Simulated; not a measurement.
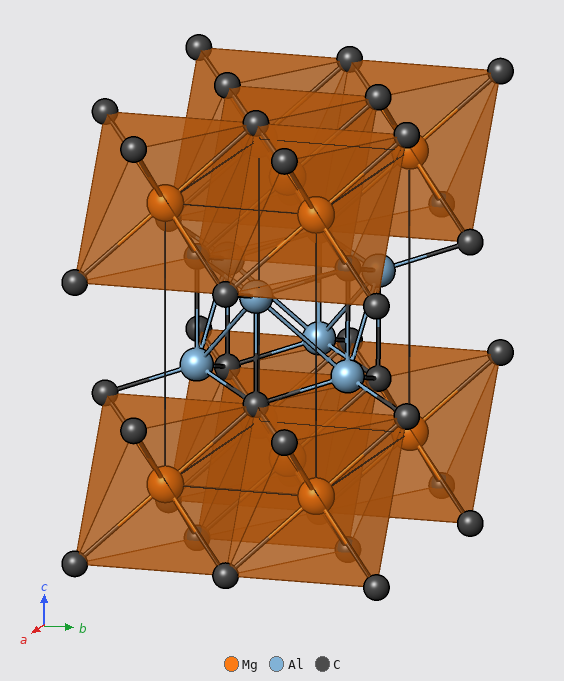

Polyhedral representation of a periodic structure, projected slightly off an axis. The conventional unit cell is outlined; an atom on or near a face, edge or corner is repeated at each equivalent position. Some neighbours outside the box are added.

MgAl$_{2}$C$_{2}$, space group C2/m (No. 12), a = 5.842 Å, b = 3.185 Å, c = 5.784 Å, α = 90.00°, β = 90.00°, γ = 90.00°. It goes back to a structure listed in the Materials Project. The cell was then strained or its atoms displaced on purpose. An electronic-structure calculation with the program was run on it.

This one geometry was computed with an electronic-structure code (DFT, plane waves, PAW) at three levels of theory: PBE, HSE06 and r2SCAN. It was relaxed with r2SCAN and then strained.

Which level gives the highest pressure at this volume, and what does that say about its equilibrium volume?

Highest: PBE (13.4 GPa), which points to the largest equilibrium volume. Lowest, with the smallest volume: HSE06 (10.0 GPa). Levels within 0.5 GPa of each other can't be told apart.

How does the band gap change with the level of theory?

PBE: a gap of 1.55 eV, indirect; r2SCAN: a gap of 1.96 eV, indirect; HSE06: a gap of 2.41 eV, indirect.

Collect the results in a table.

| level | cutoff (eV) | k-mesh of the run's cell | gap (eV) | pressure (GPa) |
| --- | --- | --- | --- | --- |
| PBE | 420 | 12×12×4 | 1.55 | 13.4 |
| HSE06 | 420 | 6×6×4 | 2.41 | 10.0 |
| r2SCAN | 500 | 12×12×4 | 1.96 | 10.7 |

Gaps are taken on the k-mesh, the band path or extra points of each run.

Wall time of the runs with 5 atoms in the input: PBE single point, 2.6 s; r2SCAN single point, 8.7 s; HSE06 single point, 49 s. They ran on 4 threads of Arm Neoverse V1. Launch command: `dft run input.yaml --threads 4 --pin off --max-ram 4608MiB --backend cpu --events-out ev --progress --plain --runs-dir out`. Each time covers all that its run computed. The hosts were shared, so the times are rough. The program was a development build.
